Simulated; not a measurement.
**Geometry relaxation of ZrO2 (part 1 of 3)**

System: ZrO2 (P2₁/c, 12 atoms in the cell).
Method: DFT PBE, scalar-relativistic, plane waves, PAW, no spin polarisation.

The structure derives from an entry of the Crystallography Open Database. It belongs to a series of runs on one base structure; here: volume × 1.10, shape and atoms relaxed. Figures and captions count atoms from 1; the log counts them from 0 in places.

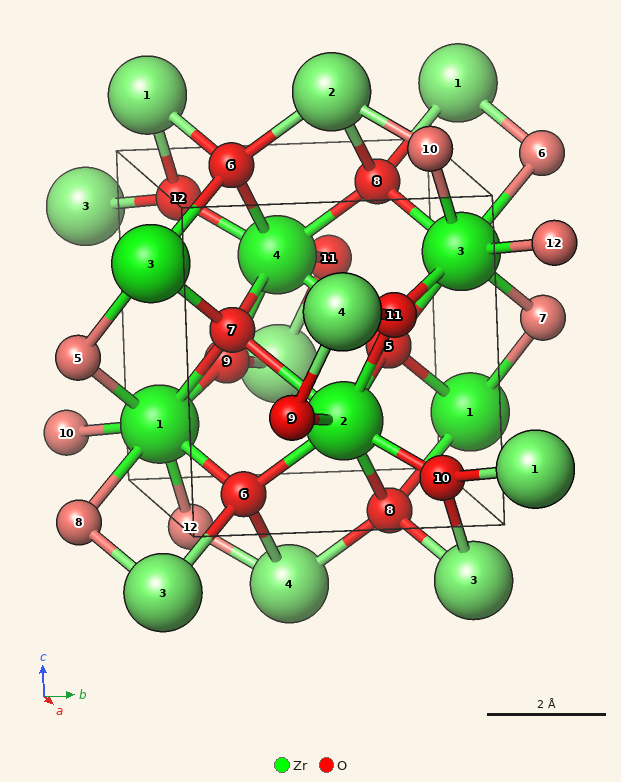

*The structure as given in the input (ball-and-stick view of the cell of the calculation, seen slightly off an axis; neighbours outside the cell are drawn fainter; atoms are numbered from 1 in the order of the input). An atom can appear more than once, as a periodic image.*

Key numbers

- outcome: converged
- space group (tolerance 0.01 Å): P2₁/c (14) → C2/c (15)
- electrons treated: 96
- free energy: −21295.7721 eV
- Fermi energy: 10.498 eV
- gap on the k-point mesh: 4.26 eV
- pressure: 0.48 GPa
- final volume: 158.65 Å³
- largest force (length of the vector) at the end: under 0.001 eV/Å
- final cell: a = 5.478 Å, b = 5.274 Å, c = 5.755 Å, α = 90.00°, β = 107.41°, γ = 90.00°
- hardware: 4 threads of AMD EPYC (Zen 3), 189 GiB of memory available, shared host
- wall time: 8.5 min (CPU time 32 min)
- peak memory: 0.96 GiB

The input
```yaml
crystal:
  lattice:
    - [5.3597894048, 0.0, -0.0584331073]
    - [0.0, 5.3857102041, 0.0]
    - [-0.9421142456, 0.0, 5.506240459]
  atoms:
    - { symbol: Zr, position: [0.2723387672, 0.0507859615, 0.2146656291] }
    - { symbol: Zr, position: [0.7276612328, 0.5507859615, 0.2853343709] }
    - { symbol: Zr, position: [0.7276612328, 0.9492140385, 0.7853343709] }
    - { symbol: Zr, position: [0.2723387672, 0.4492140385, 0.7146656291] }
    - { symbol: O, position: [0.4607039738, 0.7582828395, 0.459695046] }
    - { symbol: O, position: [0.5392960262, 0.2582828395, 0.040304954] }
    - { symbol: O, position: [0.5392960262, 0.2417171605, 0.540304954] }
    - { symbol: O, position: [0.4607039738, 0.7417171605, 0.959695046] }
    - { symbol: O, position: [0.0589410238, 0.3178069418, 0.3605951784] }
    - { symbol: O, position: [0.9410589762, 0.8178069418, 0.1394048216] }
    - { symbol: O, position: [0.9410589762, 0.6821930582, 0.6394048216] }
    - { symbol: O, position: [0.0589410238, 0.1821930582, 0.8605951784] }
basis:
  ecutwfc: 420
kpoints:
  mp_grid: { grid: [6, 6, 6] }
hamiltonian:
  xc: pbe
scf:
  occupations: { method: gaussian, width: 0.02 }
output:
  forces: true
  stress: true
  eigenvalues: true
  write_density: true
  write_potential: true
  elf: true
  volumetric_format: npy
relax:
  adjacent_minimum: "off"
  f_tol: 0.01
  max_steps: 30
  cell: { stress_tol: 0.1, fix: [volume] }
```

Launched with:
```bash
dft run input.yaml --threads 4 --pin off --max-ram 10240MiB --backend cpu --events-out ev --progress --plain --runs-dir out
```

Log
```
Engine: dft, x86_64-unknown-linux-gnu
Pseudopotentials: kind: paw
Pseudopotential: Zr, paw, valence charge 12, recommended cutoff 420 eV (normal), Zr.paw
Pseudopotential: O, paw, valence charge 6, recommended cutoff 420 eV (normal), O.paw
Functional definition: PBE
  parameter kappa = 0.804
  parameter beta = 0.06672455060314922
  exchange = pbe_x(kappa = kappa, mu = beta*pi^2/3)
  correlation = pbe_c(beta = beta)
Crystal: 12 atoms, lattice volume = 158.648 Å³
Basis set: ecut = 420 eV, 3087 PW (Γ), exchange–correlation on 72×72×80 points (8 copies of the dense FFT grid, shifted against one another)
Bands: 60, of which v1, the nominal top of the filled ones, is band 48 counted from 1 (47 counted from 0)
Symmetry: 4 space group operations
Space group: P21/c (ITA 14), of the structure as read, at distance tolerance 5.4e-5 Å
k-points: 80 of 216
Non-local potential: Zr, projectors of the file, l = 0: 3, l = 1: 2, l = 2: 2, l = 3: 2
Non-local potential: O, projectors of the file, l = 0: 2, l = 1: 2, l = 2: 1
PAW form: soft (Blöchl's): semilocal exchange-correlation on the pseudo side does not see the compensation charge
PAW one-centre angular grid: Zr, 590 points (default); XC on 64 Gauss nodes
PAW one-centre angular grid: O, 110 points (default); XC on 64 Gauss nodes
Initial density: superposition of atomic densities (neutral atoms: chi_scale 0, normalization atom), corrected by the library's trained network
Initial wavefunctions: pseudopotential atomic-orbital guess
Functional: x = pbe(κ = 0.804, μ = 0.2195149727645171), c = pbe(β = 0.06672455060314922)
SCF iter   1: F=—  HF=-21295.451809 eV  |F-HF|=—  |Δ(HF+E_count)|=         —  Δρ=2.84e-3  dr2=3.44e-3  ethr=1.77e-3  ⟨swp⟩=5.2  Hψ=17995  notcnv=0  defer=5
preconditioner: auto → Resta (q_TF=auto, 2.509 Å⁻¹)  ε∞=3.9  [insulator: Δε(μ)=3.642 eV  Ē_g=16.127 eV  σ=0.020 eV  W_gap=1.00  n_scr=36 (ndim 8)  ℏωp=27.7 eV  f_vac=0.042  D(μ)=0.00/eV (n_scr^D=0)  ε∞_Penn≈3.9]
SCF iter   2: F=—  HF=-21295.452633 eV  |F-HF|=—  |Δ(HF+E_count)|=   8.24e-4  Δρ=1.53e-3  dr2=9.97e-4  ethr=3.58e-6  ⟨swp⟩=2.0  Hψ=9825  notcnv=0  defer=412
SCF iter   3: F=—  HF=-21295.453894 eV  |F-HF|=—  |Δ(HF+E_count)|=   1.26e-3  Δρ=6.63e-4  dr2=5.95e-4  ethr=1.04e-6  ⟨swp⟩=2.0  Hψ=7211  notcnv=0  defer=412
SCF iter   4: F=—  HF=-21295.453825 eV  |F-HF|=—  |Δ(HF+E_count)|=   6.92e-5  Δρ=9.90e-5  dr2=1.05e-5  ethr=6.19e-7  ⟨swp⟩=2.0  Hψ=6540  notcnv=0  defer=412
SCF iter   5: F=—  HF=-21295.453979 eV  |F-HF|=—  |Δ(HF+E_count)|=   1.55e-4  Δρ=3.77e-5  dr2=1.93e-6  ethr=1.10e-8  ⟨swp⟩=2.0  Hψ=6885  notcnv=0  defer=412
SCF iter   6: F=—  HF=-21295.453980 eV  |F-HF|=—  |Δ(HF+E_count)|=   9.91e-7  Δρ=2.83e-5  dr2=1.07e-6  ethr=2.01e-9  ⟨swp⟩=2.0  Hψ=6887  notcnv=0  defer=412
SCF iter   7: F=-21295.453980 eV  HF=-21295.453980 eV  |F-HF|=7.57e-8  |Δ(HF+E_count)|=   9.54e-8  Δρ=8.76e-6  dr2=6.01e-8  ethr=1.04e-10  ⟨swp⟩=12.8  Hψ=33342  notcnv=0
SCF 1 converged in 7 iterations: F = -21295.453980 eV  dr2 = 6.01e-8
  greatest PAW one-centre occupation: 0.995 electrons in one spin orbital (limit 2), on the Zr atom at site 3 (counted from 0), in its partial waves of l = 0
relax step   1: F+E_penalty+E_count = -21295.45398032 eV  Δ(F+E_penalty+E_count) = +0.000e0 eV  max|allowed force component| = 1.769e-1 eV/Å  Δτ_max = 0.0000 Å  P = -14.651 GPa  Ω = 158.648 Å³  fix = [volume]  reactions: volume -14.651 GPa  (7 SCF iters, dr2 threshold 1.00e-7 eV, accepted)
Initial density: handed on by an earlier stage of this run
Initial wavefunctions: those handed on with the density
iter 1 solved again at ethr=8.99e-6 eV; its pass at ethr=3.10e-3 eV (dr2=8.63e-3 eV) is discarded
SCF iter   1: F=—  HF=-21295.475613 eV  |F-HF|=—  |Δ(HF+E_count)|=         —  Δρ=2.97e-3  dr2=8.84e-3  ethr=8.99e-6  ⟨swp⟩=3.7  Hψ=23123  notcnv=0  defer=2
preconditioner: auto → Resta (q_TF=auto, 2.509 Å⁻¹)  ε∞=3.9  [insulator: Δε(μ)=3.783 eV  Ē_g=16.164 eV  σ=0.020 eV  W_gap=1.00  n_scr=36 (ndim 8)  ℏωp=27.7 eV  f_vac=0.043  D(μ)=0.00/eV (n_scr^D=0)  ε∞_Penn≈3.9]
SCF iter   2: F=—  HF=-21295.474748 eV  |F-HF|=—  |Δ(HF+E_count)|=   8.65e-4  Δρ=1.53e-3  dr2=2.49e-3  ethr=8.99e-6  ⟨swp⟩=2.0  Hψ=7317  notcnv=0  defer=4
SCF iter   3: F=—  HF=-21295.474656 eV  |F-HF|=—  |Δ(HF+E_count)|=   9.27e-5  Δρ=8.02e-4  dr2=7.97e-4  ethr=2.60e-6  ⟨swp⟩=2.0  Hψ=6693  notcnv=0  defer=4
SCF iter   4: F=—  HF=-21295.474716 eV  |F-HF|=—  |Δ(HF+E_count)|=   6.00e-5  Δρ=1.06e-4  dr2=1.69e-5  ethr=8.30e-7  ⟨swp⟩=2.0  Hψ=6750  notcnv=0  defer=4
SCF iter   5: F=—  HF=-21295.474725 eV  |F-HF|=—  |Δ(HF+E_count)|=   9.65e-6  Δρ=8.08e-5  dr2=8.63e-6  ethr=1.76e-8  ⟨swp⟩=2.0  Hψ=7351  notcnv=0  defer=4
SCF iter   6: F=-21295.474725 eV  HF=-21295.474724 eV  |F-HF|=4.12e-7  |Δ(HF+E_count)|=   1.08e-6  Δρ=2.06e-5  dr2=5.62e-7  ethr=1.25e-9  ⟨swp⟩=9.4  Hψ=36547  notcnv=0
SCF 2 converged in 6 iterations: F = -21295.474725 eV  dr2 = 5.62e-7
[... from here on the iterations of each SCF are left out, up to the last one ...]
relax step   2: F+E_penalty+E_count = -21295.47472467 eV  Δ(F+E_penalty+E_count) = -2.074e-2 eV  max|allowed force component| = 1.678e-1 eV/Å  Δτ_max = 0.0329 Å  P = -13.445 GPa  Ω = 158.648 Å³  energy of the carried Pulay correction = +3.941e-16 eV  fix = [volume]  reactions: volume -13.445 GPa  (6 SCF iters, dr2 threshold 1.20e-6 eV, accepted)
Basis set: ecut = 420 eV, 3083 PW (Γ), exchange–correlation on 72×72×80 points (8 copies of the dense FFT grid, shifted against one another)
preconditioner: auto → Resta (q_TF=auto, 2.509 Å⁻¹)  ε∞=3.9  [insulator: Δε(μ)=3.775 eV  Ē_g=16.192 eV  σ=0.020 eV  W_gap=1.00  n_scr=36 (ndim 8)  ℏωp=27.7 eV  f_vac=0.044  D(μ)=0.00/eV (n_scr^D=0)  ε∞_Penn≈3.9]
SCF 3 converged in 5 iterations: F = -21295.499811 eV  dr2 = 8.67e-7
relax step   3: F+E_penalty+E_count = -21295.49981094 eV  Δ(F+E_penalty+E_count) = -2.509e-2 eV  max|allowed force component| = 1.755e-1 eV/Å  Δτ_max = 0.0280 Å  P = -12.596 GPa  Ω = 158.648 Å³  energy of the carried Pulay correction = +1.971e-16 eV  fix = [volume]  reactions: volume -12.596 GPa  (5 SCF iters, dr2 threshold 1.20e-6 eV, accepted)
preconditioner: auto → Resta (q_TF=auto, 2.509 Å⁻¹)  ε∞=3.9  [insulator: Δε(μ)=3.985 eV  Ē_g=16.301 eV  σ=0.020 eV  W_gap=1.00  n_scr=36 (ndim 8)  ℏωp=27.7 eV  f_vac=0.045  D(μ)=0.00/eV (n_scr^D=0)  ε∞_Penn≈3.9]
SCF 4 converged in 7 iterations: F = -21295.556130 eV  dr2 = 3.31e-7
relax step   4: F+E_penalty+E_count = -21295.55612957 eV  Δ(F+E_penalty+E_count) = -5.632e-2 eV  max|allowed force component| = 2.226e-1 eV/Å  Δτ_max = 0.0922 Å  P = -9.172 GPa  Ω = 158.648 Å³  energy of the carried Pulay correction = +1.971e-16 eV  fix = [volume]  reactions: volume -9.172 GPa  (7 SCF iters, dr2 threshold 1.20e-6 eV, accepted)
Basis set: ecut = 420 eV, 3091 PW (Γ), exchange–correlation on 72×72×80 points (8 copies of the dense FFT grid, shifted against one another)
preconditioner: auto → Resta (q_TF=auto, 2.509 Å⁻¹)  ε∞=3.8  [insulator: Δε(μ)=4.270 eV  Ē_g=16.545 eV  σ=0.020 eV  W_gap=1.00  n_scr=36 (ndim 8)  ℏωp=27.7 eV  f_vac=0.041  D(μ)=0.00/eV (n_scr^D=0)  ε∞_Penn≈3.8]
SCF 5 converged in 7 iterations: F = -21295.663432 eV  dr2 = 9.36e-7
relax step   5: F+E_penalty+E_count = -21295.66343232 eV  Δ(F+E_penalty+E_count) = -1.073e-1 eV  max|allowed force component| = 9.236e-2 eV/Å  Δτ_max = 0.2000 Å  P = -1.115 GPa  Ω = 158.648 Å³  energy of the carried Pulay correction = +1.971e-16 eV  fix = [volume]  reactions: volume -1.115 GPa  (7 SCF iters, dr2 threshold 1.20e-6 eV, accepted)
Basis set: ecut = 420 eV, 3077 PW (Γ), exchange–correlation on 72×72×80 points (8 copies of the dense FFT grid, shifted against one another)
preconditioner: auto → Resta (q_TF=auto, 2.509 Å⁻¹)  ε∞=3.8  [insulator: Δε(μ)=4.266 eV  Ē_g=16.564 eV  σ=0.020 eV  W_gap=1.00  n_scr=36 (ndim 8)  ℏωp=27.7 eV  f_vac=0.033  D(μ)=0.00/eV (n_scr^D=0)  ε∞_Penn≈3.8]
SCF 6 converged in 7 iterations: F = -21295.722601 eV  dr2 = 8.63e-7
relax step   6: F+E_penalty+E_count = -21295.72260118 eV  Δ(F+E_penalty+E_count) = -5.917e-2 eV  max|allowed force component| = 6.342e-2 eV/Å  Δτ_max = 0.2000 Å  P = -1.134 GPa  Ω = 158.648 Å³  energy of the carried Pulay correction = +3.941e-16 eV  fix = [volume]  reactions: volume -1.134 GPa  (7 SCF iters, dr2 threshold 1.20e-6 eV, accepted)
preconditioner: auto → Resta (q_TF=auto, 2.509 Å⁻¹)  ε∞=3.8  [insulator: Δε(μ)=4.186 eV  Ē_g=16.579 eV  σ=0.020 eV  W_gap=1.00  n_scr=36 (ndim 8)  ℏωp=27.7 eV  f_vac=0.037  D(μ)=0.00/eV (n_scr^D=0)  ε∞_Penn≈3.8]
SCF 7 converged in 8 iterations: F = -21295.670728 eV  dr2 = 6.21e-8
relax step   7: F+E_penalty+E_count = -21295.67072840 eV  Δ(F+E_penalty+E_count) = +5.187e-2 eV  max|allowed force component| = 3.610e-1 eV/Å  Δτ_max = 0.1532 Å  P = -0.891 GPa  Ω = 158.648 Å³  energy of the carried Pulay correction = +3.941e-16 eV  fix = [volume]  (8 SCF iters, dr2 threshold 5.78e-7 eV, rejected (line search))
Basis set: ecut = 420 eV, 3073 PW (Γ), exchange–correlation on 72×72×80 points (8 copies of the dense FFT grid, shifted against one another)
preconditioner: auto → Resta (q_TF=auto, 2.509 Å⁻¹)  ε∞=3.8  [insulator: Δε(μ)=4.260 eV  Ē_g=16.573 eV  σ=0.020 eV  W_gap=1.00  n_scr=36 (ndim 8)  ℏωp=27.7 eV  f_vac=0.037  D(μ)=0.00/eV (n_scr^D=0)  ε∞_Penn≈3.8]
SCF 8 converged in 10 iterations: F = -21295.732588 eV  dr2 = 3.51e-11
relax step   8: F+E_penalty+E_count = -21295.73258841 eV  Δ(F+E_penalty+E_count) = -9.987e-3 eV  max|allowed force component| = 8.542e-3 eV/Å  Δτ_max = 0.0576 Å  P = -0.621 GPa  Ω = 158.648 Å³  energy of the carried Pulay correction = -9.853e-17 eV  fix = [volume]  reactions: volume -0.621 GPa  (10 SCF iters, accepted)
preconditioner: auto → Resta (q_TF=auto, 2.509 Å⁻¹)  ε∞=3.8  [insulator: Δε(μ)=4.252 eV  Ē_g=16.570 eV  σ=0.020 eV  W_gap=1.00  n_scr=36 (ndim 8)  ℏωp=27.7 eV  f_vac=0.038  D(μ)=0.00/eV (n_scr^D=0)  ε∞_Penn≈3.8]
SCF 9 converged in 9 iterations: F = -21295.732803 eV  dr2 = 4.61e-11
relax step   9: F+E_penalty+E_count = -21295.73280275 eV  Δ(F+E_penalty+E_count) = -2.143e-4 eV  max|allowed force component| = 1.505e-2 eV/Å  Δτ_max = 0.0216 Å  P = -0.746 GPa  Ω = 158.648 Å³  energy of the carried Pulay correction = +3.941e-16 eV  fix = [volume]  reactions: volume -0.746 GPa  (9 SCF iters, accepted)
preconditioner: auto → Resta (q_TF=auto, 2.509 Å⁻¹)  ε∞=3.8  [insulator: Δε(μ)=4.258 eV  Ē_g=16.573 eV  σ=0.020 eV  W_gap=1.00  n_scr=36 (ndim 8)  ℏωp=27.7 eV  f_vac=0.038  D(μ)=0.00/eV (n_scr^D=0)  ε∞_Penn≈3.8]
SCF 10 converged in 5 iterations: F = -21295.733026 eV  dr2 = 2.79e-8
relax step  10: F+E_penalty+E_count = -21295.73302566 eV  Δ(F+E_penalty+E_count) = -2.229e-4 eV  max|allowed force component| = 2.210e-3 eV/Å  Δτ_max = 0.0042 Å  P = -0.625 GPa  Ω = 158.648 Å³  energy of the carried Pulay correction = +1.971e-16 eV  fix = [volume]  reactions: volume -0.625 GPa  (5 SCF iters, dr2 threshold 2.87e-8 eV, accepted)
Basis set: ecut = 420 eV, 3073 PW (Γ), exchange–correlation on 80×72×80 points (8 copies of the dense FFT grid, shifted against one another)
Initial wavefunctions: pseudopotential atomic-orbital guess (no wavefunctions were taken with the density)
preconditioner: auto → Resta (q_TF=auto, 2.509 Å⁻¹)  ε∞=3.8  [insulator: Δε(μ)=4.259 eV  Ē_g=16.573 eV  σ=0.020 eV  W_gap=1.00  n_scr=36 (ndim 8)  ℏωp=27.7 eV  f_vac=0.038  D(μ)=0.00/eV (n_scr^D=0)  ε∞_Penn≈3.8]
SCF 11 converged in 6 iterations: F = -21295.764538 eV  dr2 = 2.38e-10
```
